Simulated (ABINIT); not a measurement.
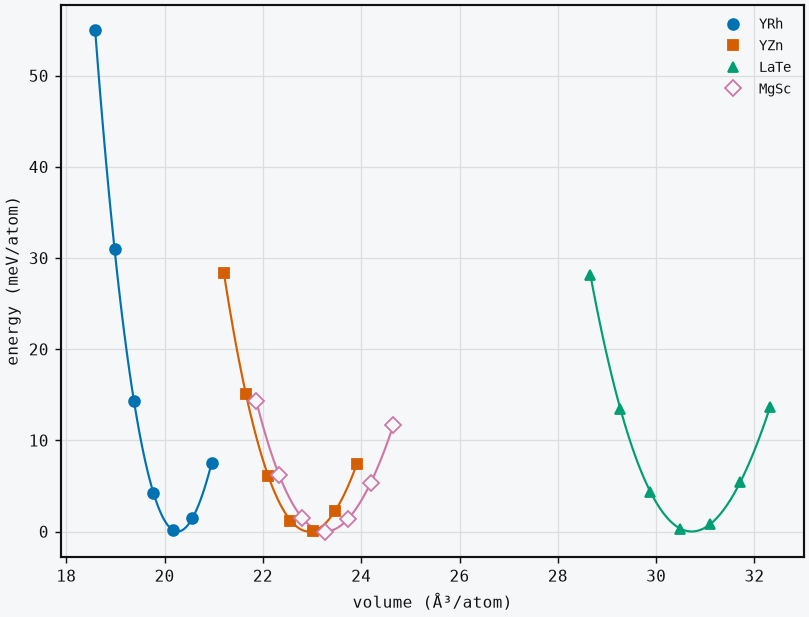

The plot gives the computed energy against volume, with one curve for each compound, for LaTe, MgSc, YRh and YZn (all in space group Pm-3m (No. 221)).

Method: plane-wave DFT, no spin polarisation; energies at scaled volumes of the given cell, shape and fractions fixed, counted from the fit's minimum, third-order Birch-Murnaghan fit (ABINIT 10.8.3). Level: PBE.

| setting | value |
| --- | --- |
| occupations | Fermi–Dirac |
| smearing width | 0.05 eV |
| potentials | JTH PAW PBE v2.0 |

Settings that differ: YRh: wave cutoff 435 eV, k mesh 8×8×8; YZn: wave cutoff 599 eV, k mesh 8×8×8; LaTe: wave cutoff 544 eV, k mesh 7×7×7; MgSc: wave cutoff 517 eV, k mesh 7×7×7.

The numbers behind the figure:

YRh:
```json
{"volume (Å³/atom)": "18.59", "energy (meV/atom)": "55.02"}
{"volume (Å³/atom)": "18.98", "energy (meV/atom)": "31.00"}
{"volume (Å³/atom)": "19.38", "energy (meV/atom)": "14.27"}
{"volume (Å³/atom)": "19.77", "energy (meV/atom)": "4.20"}
{"volume (Å³/atom)": "20.17", "energy (meV/atom)": "0.19"}
{"volume (Å³/atom)": "20.56", "energy (meV/atom)": "1.46"}
{"volume (Å³/atom)": "20.96", "energy (meV/atom)": "7.57"}
```

YZn:
```json
{"volume (Å³/atom)": "21.21", "energy (meV/atom)": "28.39"}
{"volume (Å³/atom)": "21.66", "energy (meV/atom)": "15.04"}
{"volume (Å³/atom)": "22.11", "energy (meV/atom)": "6.14"}
{"volume (Å³/atom)": "22.56", "energy (meV/atom)": "1.21"}
{"volume (Å³/atom)": "23.01", "energy (meV/atom)": "0.04"}
{"volume (Å³/atom)": "23.46", "energy (meV/atom)": "2.22"}
{"volume (Å³/atom)": "23.91", "energy (meV/atom)": "7.40"}
```

LaTe:
```json
{"volume (Å³/atom)": "28.66", "energy (meV/atom)": "28.17"}
{"volume (Å³/atom)": "29.27", "energy (meV/atom)": "13.49"}
{"volume (Å³/atom)": "29.88", "energy (meV/atom)": "4.37"}
{"volume (Å³/atom)": "30.49", "energy (meV/atom)": "0.31"}
{"volume (Å³/atom)": "31.10", "energy (meV/atom)": "0.82"}
{"volume (Å³/atom)": "31.71", "energy (meV/atom)": "5.42"}
{"volume (Å³/atom)": "32.32", "energy (meV/atom)": "13.71"}
```

MgSc:
```json
{"volume (Å³/atom)": "21.86", "energy (meV/atom)": "14.36"}
{"volume (Å³/atom)": "22.33", "energy (meV/atom)": "6.24"}
{"volume (Å³/atom)": "22.79", "energy (meV/atom)": "1.52"}
{"volume (Å³/atom)": "23.26", "energy (meV/atom)": "-0.01"}
{"volume (Å³/atom)": "23.72", "energy (meV/atom)": "1.35"}
{"volume (Å³/atom)": "24.19", "energy (meV/atom)": "5.31"}
{"volume (Å³/atom)": "24.65", "energy (meV/atom)": "11.67"}
```

Caveats: pressures at fixed basis lie under the slope of the energies.

Run times: 4 timed runs behind this (PBE equation of state; inputs of 2 atoms) took 65 s to 2.7 min of wall time each, on one thread of Arm Neoverse V1 or Arm Neoverse V2. Launch command: `abinit run.abi > log 2>&1`. The hosts were shared with other jobs, which can slow a run.
